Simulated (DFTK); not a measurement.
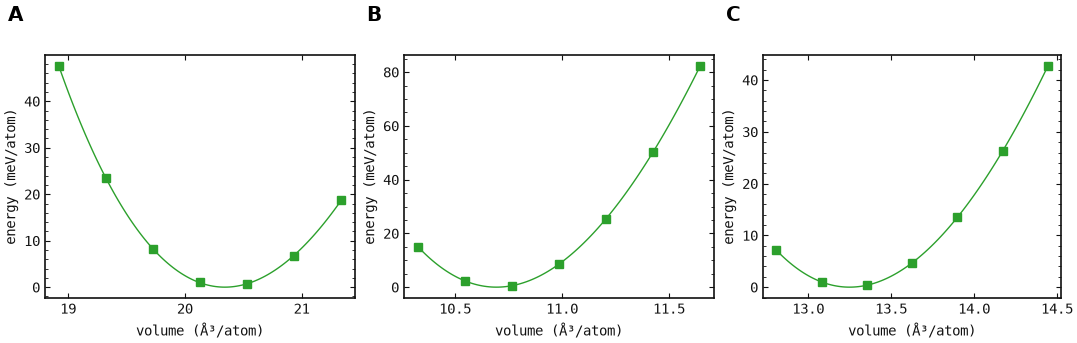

Each panel shows the energy against volume for one of these solids: BAs, F-43m (No. 216); MoSe₂, P6_3/mmc (No. 194); TaC, Fm-3m (No. 225).

Calculation (DFTK 0.8.2): plane-wave DFT, no spin polarisation; energies at scaled volumes of the given cell, shape and fractions fixed, counted from the fit's minimum, third-order Birch-Murnaghan fit. Level: LDA.

> Which panel belongs to which solid?

A is MoSe₂ (energy from 0.77 meV/atom to 47.51 meV/atom, V0 20.34 Å³/atom, B0 134 GPa); B is TaC (energy from 0.55 meV/atom to 82.14 meV/atom, V0 10.69 Å³/atom, B0 360 GPa); C is BAs (energy from 0.38 meV/atom to 42.64 meV/atom, V0 13.25 Å³/atom, B0 147 GPa).

For MoSe₂, limits of the calculation: coarse k mesh; the atomic fractions, and in a volume scan the shape, are frozen while scaling, which makes layered, chain and framework solids too stiff.

Cost: 3 timed runs behind this (LDA equation of state; inputs of 2 to 6 atoms) took 5 to 8 min of wall time each, on one thread of Intel Xeon Platinum 8488C (Sapphire Rapids). Launch command: `julia --threads=1 run.jl`. The hosts were shared, so the times are rough.
